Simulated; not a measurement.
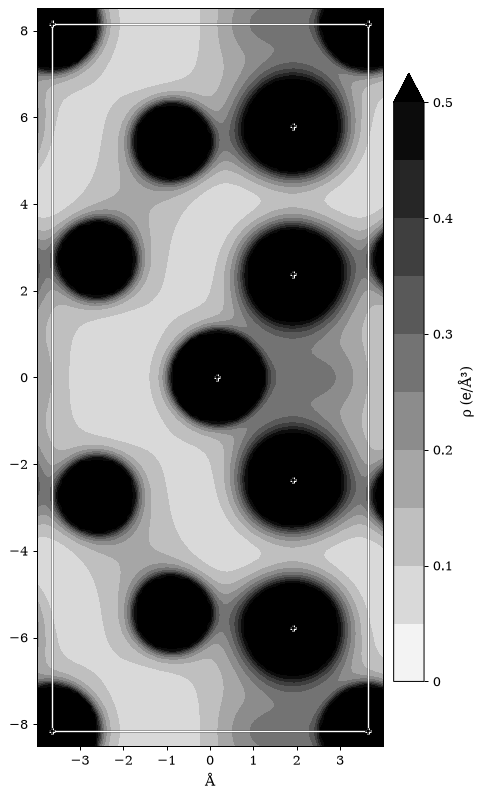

The valence electron density on a plane through atoms (crosses mark nuclei in the plane).

Theory: DFT PBE, scalar-relativistic, plane waves, PAW.

Candidates:
A. TiRh, a = 3.27 Å, b = 3.27 Å, c = 2.99 Å, α = 90.00°, β = 90.00°, γ = 90.00°. Space group P4/mmm; a structure from a database of computed crystals, not necessarily the ambient phase; changed on purpose from its base cell (strained and moved within a subgroup); computed pressure about −10 GPa in this cell; computed without spin polarisation.
B. Hf3Te2, a = 7.29 Å, b = 7.29 Å, c = 16.33 Å, α = 90.00°, β = 90.00°, γ = 120.00°. Space group R-3c; started from the corundum_167 prototype, which need not be the ambient phase.

Which candidate gave the map?

Candidate B: Hf3Te2 on the (010) plane of the conventional cell, which holds Hf and Te. Hf–Te (2.94 Å): ρ at the midpoint is about 0.28 e/Å³.

Wall time of the runs: PBE single point (2 atoms), 8 s; PBE cell relaxation (10 atoms), 3.8 min. They ran on one thread (processor not recorded). Each time covers all that its run computed. The program was a development build.
